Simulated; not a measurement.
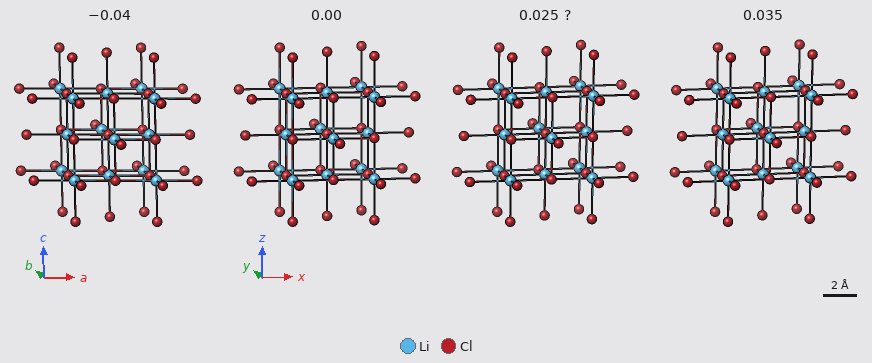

A crystal of LiCl (Fm-3m): the cell is strained in shear in the xz plane, with the atoms kept at their fractional coordinates. x, y and z are the Cartesian axes of the input. The picture is a ball-and-stick view of the conventional cell (4 times the calculation's cell), seen along the b axis, with a slight tilt. Lengths and directions refer to the drawn axes.

All numbers below come from an electronic-structure code, DFT r2SCAN, scalar-relativistic, plane waves, PAW. Set-up: plane-wave cutoff 500 eV; k-point mesh 8 × 8 × 8; occupations gaussian; smearing width 0.05 eV; no spin polarisation. Energies (free energies at the smearing named) are counted from the cell as listed in its source, which wasn't relaxed.

```
engineering shear strain  E − E(ref) (meV/atom)
                  −0.040                   2.26
                  −0.020                   0.56
                   0.000                   0.00
                   0.005                   0.03
                   0.010                   0.14
                   0.015                   0.32
                   0.025                      ?
                   0.030                   1.27
                   0.035                   1.73
```

Q: Fill in the missing row.

A: A straight line between the two neighbours gives 0.95 meV/atom. A cubic through the four nearest rows (0.010, 0.015, 0.030, 0.035) gives, with Lagrange weights, (−0.2000)(0.14) + (0.5000)(0.32) + (1.0000)(1.27) + (−0.3000)(1.73) = 0.88 meV/atom. The calculation gives 0.88 meV/atom, so the cubic is right to the digits shown and the straight line 0.07 meV/atom too high, as the curve bends upwards here.

The whole profile:

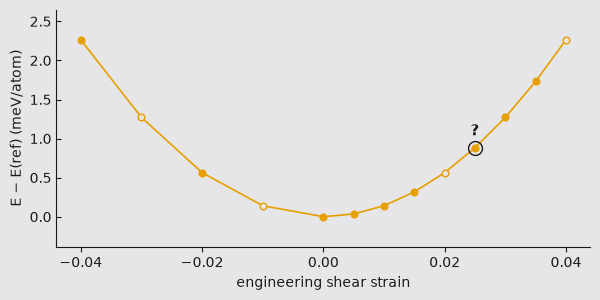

Timing: 9 of the runs behind this (r2SCAN single point; inputs of 2 atoms) took 2.2 to 9.9 s of wall time each (median 7.9 s), on one thread of Arm Neoverse N1 or Arm Neoverse V1. Launch command: `dft run input.yaml --threads 1 --pin off --max-ram 2560MiB --backend cpu --events-out ev --progress --plain --runs-dir out`. The hosts were shared, so the times are rough. The program was a development build.
